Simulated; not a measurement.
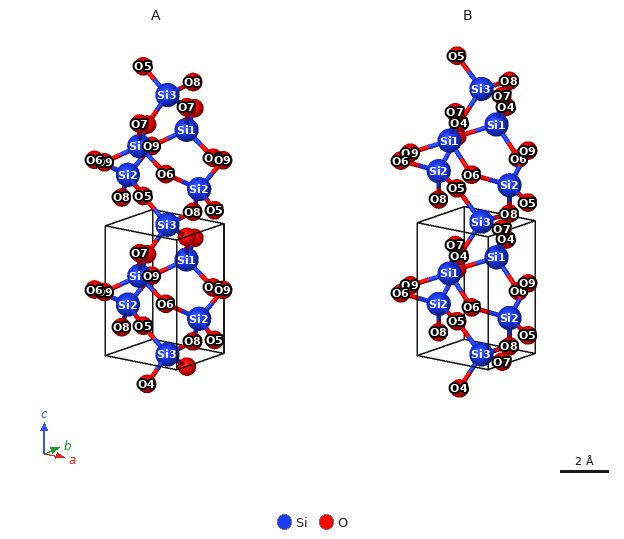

Two geometries of crystalline SiO$_{2}$ (a generated structure, set up in P3_221) (coarse preliminary run), drawn at one scale. One is the start of a relaxation, the other its converged end. Style: ball-and-stick. Shown: the cell of the calculation, repeated 1 × 1 × 2 with one cell outlined, slightly off an axis.

Theory: DFT PBE, scalar-relativistic, plane waves, PAW. Settings: plane-wave cutoff 420 eV; k-point mesh 6 × 6 × 4; occupations gaussian; smearing width 0.1 eV; no spin polarisation; cell and atoms relaxed; force threshold 0.05 eV/Å; at most 60 steps.

Which one is relaxed?

Answer. Structure A is the relaxed one. Case: Ge → Si on all its sites, cell and atoms relaxed. Over 5 accepted moves (6 points after the start) the energy falls by 195 meV per atom. Largest force component: 1.7 eV/Å at the start, 0.0075 eV/Å at the end. The pressure goes from −21.68 to −0.04 GPa. At 1 point the geometry stayed and the basis and grid were re-selected for the new cell (energy shift of 0.2 meV per atom at most each time). The largest moves relative to the cell, 0.33 Å, are those of O4, O5, O6, O7, O8 and O9. O7 goes along [−1 −3 −2]. By element the largest moves are O 0.33 Å, Si 0.10 Å. Cell: a = b 4.979 → 5.017 Å (+0.8 %), c 5.641 → 5.511 Å (−2.3 %). Volume −0.8 %. Some distances before and after: Si1–O4 1.728 → 1.626 Å. Among the angles between lasting bonds that change: Si1–O4–Si3 130.5° → 146.5°, O4–Si1–O7 106.6° → 109.2°, O4–Si1–O6 112.9° → 110.6°. The space group stays P3_221 (No. 154). Cost: 29 s on 2 threads of Arm Neoverse V2, on a shared host, peak memory 0.38 GiB.
